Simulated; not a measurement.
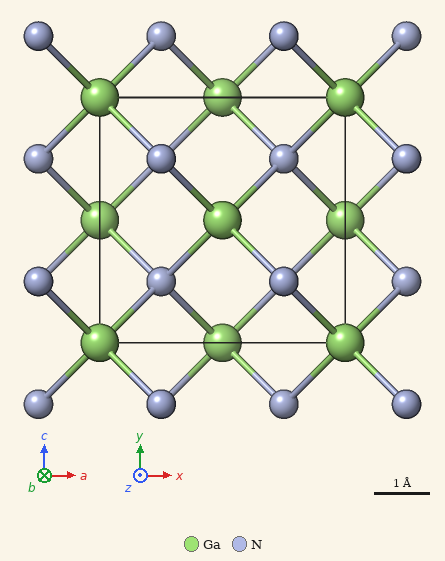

Energy scan for solid GaN (F-43m), in which the cell is strained equally along x and y and separately along z, with the atoms kept at their fractional coordinates. x, y and z are the Cartesian axes of the input. The picture shows the reference cell. Style: ball-and-stick. Shown: the conventional cell (4 times the calculation's cell), along the b axis. Lengths and directions refer to the drawn axes.

Level of theory: DFT PBE, scalar-relativistic, plane waves, PAW. (plane-wave cutoff 420 eV; k-point mesh 10 × 10 × 10; occupations gaussian; smearing width 0.05 eV; no spin polarisation). Energies (free energies at the smearing named) are counted from the cell as listed in its source, which wasn't relaxed.

Input
```yaml
crystal:
  lattice:
    - [0.0, 2.2535006075, 2.2535006075]
    - [2.2535006075, 0.0, 2.2535006075]
    - [2.2535006075, 2.2535006075, 0.0]
  atoms:
    - { symbol: Ga, position: [0.0, 0.0, 0.0] }
    - { symbol: "N", position: [0.75, 0.75, 0.75] }
basis:
  ecutwfc: 420
kpoints:
  mp_grid: { grid: [10, 10, 10] }
hamiltonian:
  xc: pbe
scf:
  occupations: { method: gaussian, width: 0.05 }
output:
  forces: true
  stress: true
  eigenvalues: true
  write_density: true
  write_potential: true
  elf: true
  volumetric_format: npy
```

Launched with:
```bash
dft run input.yaml --threads 1 --pin off --max-ram 2560MiB --backend cpu --events-out ev --progress --plain --runs-dir out
```

> Predict the energy profile on a grid with rows −0.050, −0.025, 0.000, 0.025, 0.050 and columns −0.050, −0.025, 0.000, 0.025, 0.050 (strain along x and y; strain along z).

Rows: strain along x and y; columns: strain along z; values in meV/atom.

|  | −0.050 | −0.025 | 0.000 | 0.025 | 0.050 |
| --- | --- | --- | --- | --- | --- |
| −0.050 | 235.5 | 169.4 | 120.4 | 87.7 | 70.6 |
| −0.025 | 114.0 | 68.6 | 37.9 | 21.4 | 18.3 |
| 0.000 | 43.1 | 15.2 | 0.0 | −3.0 | 5.8 |
| 0.025 | 15.3 | 2.1 | −0.1 | 8.3 | 26.8 |
| 0.050 | 24.0 | 23.1 | 31.7 | 49.5 | 76.0 |

In pairs of (strain along x and y; strain along z): the lowest computed point lies at (0.000, 0.025) (−3.0 meV/atom), the highest at (−0.050, −0.050) (235.5 meV/atom). The valley is tilted: raising the in-plane strain is made harder by raising the strain along z. Over the ranges scanned the energy rises more along the first axis, the in-plane strain. The pressure runs from −15.7 GPa at (0.050, 0.050) to 46.4 GPa at (−0.050, −0.050).

Time and hardware: 25 of the runs behind this (PBE single point; inputs of 2 atoms) took 1.1 to 3.8 s of wall time each (median 2.9 s), on one thread of Arm Neoverse V1 or Intel Xeon 6975P-C (Granite Rapids). The hosts were shared with other jobs. The program was a development build.
